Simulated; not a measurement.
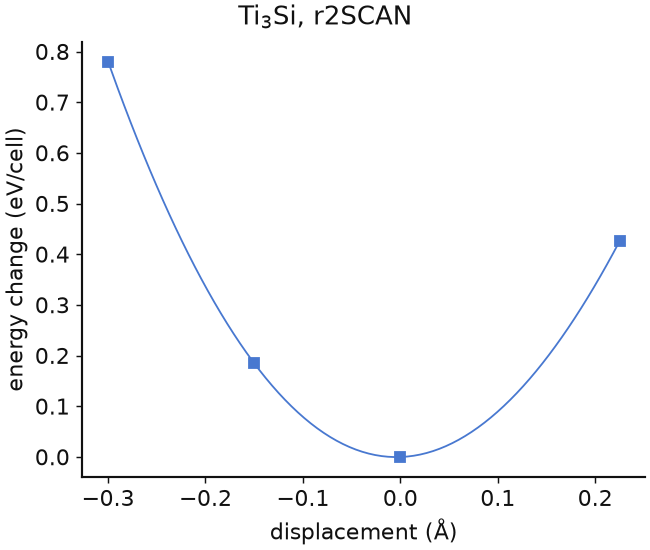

Plotted: energy change against displacement for Ti₃Si, space group P6_3/mmc (No. 194).

Starting cell:
```yaml
crystal:
  lattice:
    - [5.62856, 0.00000, 0.00000]
    - [-2.81428, 4.87448, 0.00000]
    - [0.00000, 0.00000, 4.50395]
  atoms:
    - { symbol: Ti, position: [0.34370, 0.17185, 0.75000] }
    - { symbol: Ti, position: [0.82815, 0.17185, 0.75000] }
    - { symbol: Ti, position: [0.82815, 0.65630, 0.75000] }
    - { symbol: Ti, position: [0.65630, 0.82815, 0.25000] }
    - { symbol: Ti, position: [0.17185, 0.82815, 0.25000] }
    - { symbol: Ti, position: [0.17185, 0.34370, 0.25000] }
    - { symbol: Si, position: [0.33333, 0.66667, 0.75000] }
    - { symbol: Si, position: [0.66667, 0.33333, 0.25000] }
```

Method: all atoms of one element of a crystal moved along a line, all else fixed, by plane-wave density functional theory with PAW datasets, free energies less that of the undisturbed cell, pressure positive in compression; scalar-relativistic. Level: r2SCAN, no spin polarisation.

- wave cutoff: 500 eV
- k mesh: 12×12×10
- occupations: Gaussian
- smearing width: 0.15 eV
- k shift: (0, 0, 0) (mesh steps)
- start: relaxed
- moved element: Ti
- direction: (0, 0, 1) (Cartesian unit vector)

From this curve and the settings, what does the calculation give for the force along the direction (sum over moved atoms) and pressure at the same points?

The force along the direction (sum over moved atoms) falls from 5.55 eV/Å at displacement −0.300 Å to −3.94 eV/Å at 0.225 Å, and changes sign near 0.00 Å. The pressure goes from 2.977 GPa at displacement −0.300 Å to 1.668 GPa at 0.225 Å, not monotonically, with a low of 0.019 GPa at 0.000 Å.

| displacement (Å) | force along the direction (sum over moved atoms) (eV/Å) | pressure (GPa) |
| --- | --- | --- |
| −0.300 | 5.55 | 2.977 |
| −0.150 | 2.51 | 0.747 |
| 0.000 | 0.00 | 0.019 |
| 0.225 | −3.94 | 1.668 |

Run times: 4 of the runs behind this (r2SCAN single point; inputs of 8 atoms) took 34 to 66 s of wall time each, on 2 threads of Arm Neoverse V2. Launch command: `dft run input.yaml --threads 2 --pin off --max-ram 5120MiB --backend cpu --events-out ev --progress --plain --runs-dir out`. The hosts were shared with other jobs. The program was a development build.
